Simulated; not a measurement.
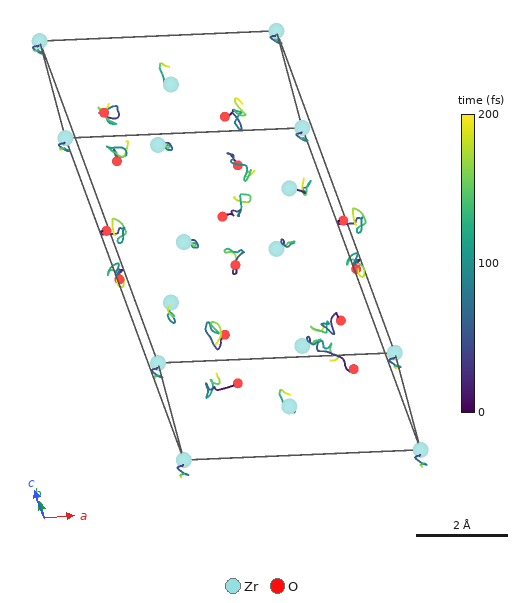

Molecular dynamics of an 18-atom cell of ZrO₂ (set up in P4_2/nmc), 200 fs long. Lines trace each atom's path, coloured by time; spheres stand at the starting positions. Seen from a free direction in the simulation cell.

Method: DFT PBE, scalar-relativistic, plane waves, PAW. Run with plane-wave cutoff 420 eV; k-point mesh 2 × 2 × 2; Fermi-Dirac smearing 0.224 eV; volume 1.1 times that of the reference cell; Langevin thermostat and barostat (NPT); set temperature 2600 K; time step 4 fs; friction 0.02 per fs; target pressure 0 GPa.

Q: What do the traces tell about the motion?

A: In the second half of the run the atoms are, in the root-mean-square, this far from where they began (common drift taken out): O 0.50 Å, Zr 0.39 Å. Against the typical shortest distance between atoms in the first frame, about 2.1 Å these are large excursions, but over 200 fs one can't yet tell strong vibration from the start of diffusion. Over the second half the temperature averages 2033 K (spread ±309 K). The potential energy still changes at the end, so equilibrium isn't shown. The potential energy in the second half lies on average 252 meV per atom above the first frame. The mean pressure there is 0.5 GPa. The volume ends +5.6 % from the start. The conserved quantity moves between −1.6 and 6.3 meV per atom from its start, in jumps that begin near 4 fs. That is too much for reliable dynamics. The time step of 4 fs is long for the fastest vibrations here (lightest element oxygen).

Cost: the PBE dynamics run behind this (18 atoms in its input) took 2.5 min on 4 threads (processor not recorded). Command: `dft run input.yaml --threads 4 --pin off --max-ram 5120MiB --backend cpu --events-out ev --progress --plain --runs-dir out`. The program was a development build.
